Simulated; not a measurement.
System: Si₂W, space group I4/mmm (No. 139).

Starting cell:
```yaml
crystal:
  lattice:
    - [3.22900, 0.00000, 0.00000]
    - [0.00000, 3.22900, 0.00000]
    - [0.00000, 0.00000, 7.86683]
  atoms:
    - { symbol: Si, position: [0.00000, 0.00000, 0.33457] }
    - { symbol: Si, position: [0.50000, 0.50000, 0.16543] }
    - { symbol: Si, position: [0.50000, 0.50000, 0.83457] }
    - { symbol: Si, position: [0.00000, 0.00000, 0.66543] }
    - { symbol: W, position: [0.00000, 0.00000, 0.00000] }
    - { symbol: W, position: [0.50000, 0.50000, 0.50000] }
```

One of the inputs:
```
crystal:
  lattice:
    - [3.2289953143, 0.0, 0.0]
    - [0.0, 3.2289953143, 0.0]
    - [0.0, 0.0, 7.8668278195]
  atoms:
    - { symbol: Si, position: [0.0, 0.0, 0.3345744057] }
    - { symbol: Si, position: [0.5, 0.5, 0.1654255943] }
    - { symbol: Si, position: [0.5, 0.5, 0.8345744057] }
    - { symbol: Si, position: [0.0, 0.0, 0.6654255943] }
    - { symbol: W, position: [0.0, 0.0, 0.0] }
    - { symbol: W, position: [0.5, 0.5, 0.5] }
basis:
  ecutwfc: 420
kpoints:
  mp_grid: { grid: [12, 12, 6] }
hamiltonian:
  xc: pbe
scf:
  occupations: { method: gaussian, width: 0.1 }
output:
  forces: true
  stress: true
  eigenvalues: true
  write_density: true
  write_potential: true
  elf: true
  volumetric_format: npy
```

Run as:
```bash
dft run input.yaml --threads 1 --pin off --max-ram 2560MiB --backend cpu --events-out ev --progress --plain --runs-dir out
```

Calculation: energy, stress and cell of a relaxed crystal along a series of strains, atoms and what the cell freedom names relaxed within the symmetry; plane waves with PAW datasets, Γ-centred k mesh; energies extrapolated to zero smearing. Level: PBE, no spin polarisation.

wave cutoff 420 eV; k mesh 12×12×6; occupations Gaussian; smearing width 0.1 eV; strain kind biaxial in the ab plane; cell freedom length and tilt of c free.

Predict the energy change against strain. The strain takes the values −4.5, −3.0, −1.5, 0.0, 1.5, 3.0, 4.5 %.

The energy rises on both sides of the starting structure, which is therefore a minimum along this path. The energy change is 95.58 meV/atom at strain −4.5 % and 77.63 meV/atom at 4.5 %; the lowest computed point is at strain 0.0 % (0.00 meV/atom), and no other minimum shows. The solid is metallic at every point.

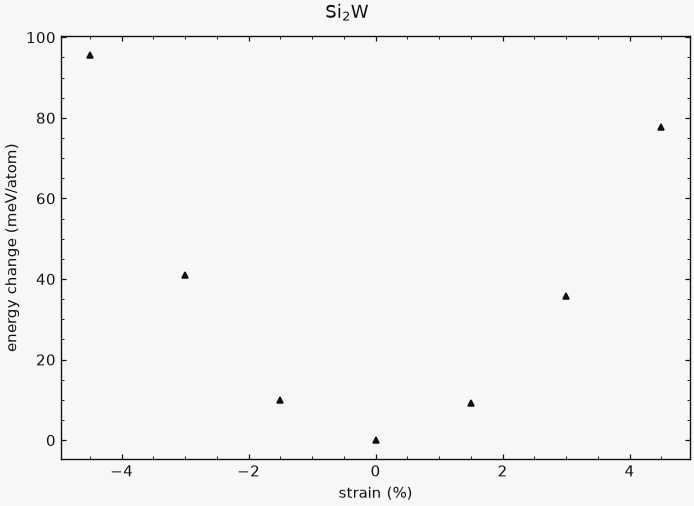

Note: given cell holds a small stress on this mesh.

Wall-clock times with 6 atoms in the input: PBE single point, 15 s on one thread of Intel Xeon Platinum 8259CL (Skylake/Cascade Lake); PBE cell relaxation (6 runs), 1.8 to 2.7 min each on one thread of Intel Xeon at 2.5 GHz (Skylake/Cascade Lake). This isn't a like-for-like benchmark. The hosts were shared, so the times are rough. The program was a development build.
